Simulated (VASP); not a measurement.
LiTiS2, space group P-3m1 (No. 164), a = 3.438 Å, b = 3.438 Å, c = 6.175 Å, α = 90.00°, β = 90.00°, γ = 120.00°

```csv
site,Wyckoff,x,y,z
Ti,1a,0.0000,0.0000,0.0000
S,2d,0.3333,0.6667,0.2371
Li,1b,0.0000,0.0000,0.5000
```

Source: a cell listed in the Materials Project, as set up for an electronic-structure calculation.

Question: Describe the coordination of Li.

Answer: LiS6: a slightly distorted octahedron (coordination number 6, S = 0.49; next best trigonal prism, S = 15.1). Bonds: 6 × Li–S 2.56 Å. The next neighbour, not counted, lies at 3.09 Å.

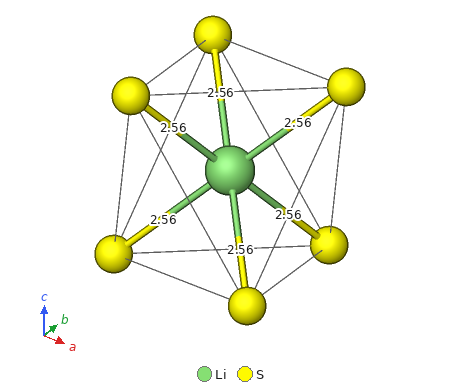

The polyhedron about Li. Continuous shape measures are computed against ideal polyhedra (0 is ideal; above about 3 the distortion is strong).

The PBE single point behind this (4 atoms in its input) took 72 s of wall time on one MPI rank of Intel Xeon Platinum 8488C (Sapphire Rapids). Command: `mpirun -np 1 vasp_std > vasp.out`. The host was shared with other jobs, which can slow a run.
